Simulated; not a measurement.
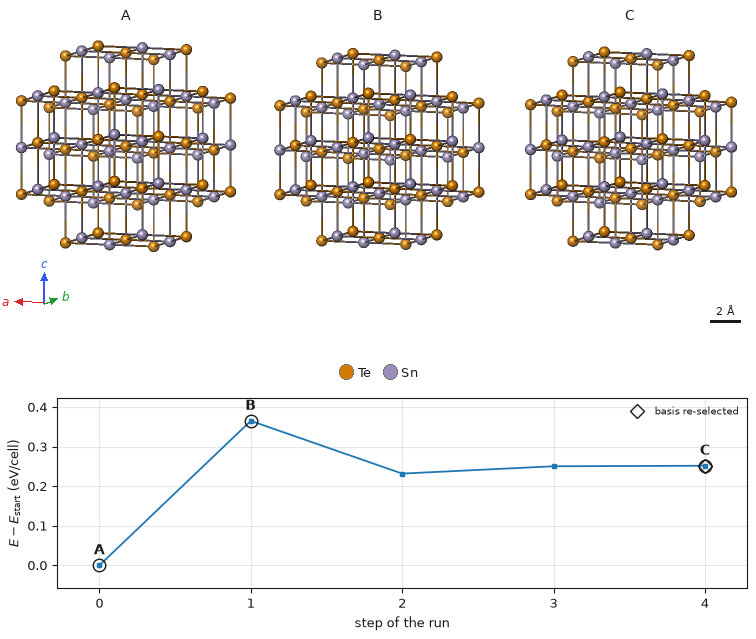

Frames of a relaxation of a crystal of SnTe (set up in Fm-3m), marked on the history of the run. The picture is a ball-and-stick view of the conventional cell (4 times the calculation's cell), seen from a free direction. Lengths and directions refer to the drawn axes.

The run lets cell and atoms move.

Computed with Kohn-Sham DFT of a periodic cell, PBE, built-in PAW.

Input file:
```yaml
crystal:
  lattice:
    - [0.0, 3.15085, 3.15085]
    - [3.15085, 0.0, 3.15085]
    - [3.15085, 3.15085, 0.0]
  atoms:
    - { symbol: Te, position: [0.5, 0.5, 0.5] }
    - { symbol: Sn, position: [0.0, 0.0, 0.0] }
hamiltonian:
  xc: pbe
  pseudopotentials: { kind: paw }
kpoints:
  mp_grid: { grid: [7, 7, 7] }
scf:
  occupations: { method: fermi_dirac, width: 0.05 }
output:
  forces: true
  stress: true
  eigenvalues: true
  write_density: true
  write_potential: true
  elf: true
  volumetric_format: npy
relax:
  f_tol: 0.01
  max_steps: 40
  cell: { stress_tol: 0.05, p_target: 10.0 }
```

Launched with:
```bash
dft run input.yaml --threads 2 --pin off --max-ram 5632MiB --backend cpu --events-out ev --progress --plain --runs-dir out
```

Q: What happens along the run?

A: The energy rises by 0.252 eV per cell of the calculation in 3 accepted moves (4 points after the start). With the target pressure of 10 GPa, the enthalpy E + pV changes by −0.190 eV per cell of the calculation. All forces vanish by symmetry, so only the cell relaxes. The pressure goes from 2.23 to 9.97 GPa. At 1 point the geometry stayed and the basis and grid were re-selected for the new cell (energy shift of 1.3 meV per cell of the calculation at most each time). The atoms keep their places relative to the cell (all moves are under 0.005 Å). The drawn cell changes as follows: a = b = c 6.302 → 6.055 Å (−3.9 %); the volume changes by −11.3 %. Near-neighbour distances that change, for instance: Sn–Te 3.151 → 3.027 Å. The space group stays Fm-3m (No. 225). Energy changes below include the shifts from bases selected anew. From step 0 to 1: volume −13.9 %, energy +0.365 eV per cell of the calculation. From step 1 to 4: volume +3.0 %, energy −0.113 eV per cell of the calculation.

The PBE cell relaxation behind this (2 atoms in its input) took 4.1 s (wall time) on 2 threads of Arm Neoverse V2, with a peak memory of 0.34 GiB. The host was shared with other jobs. The program was a development build.
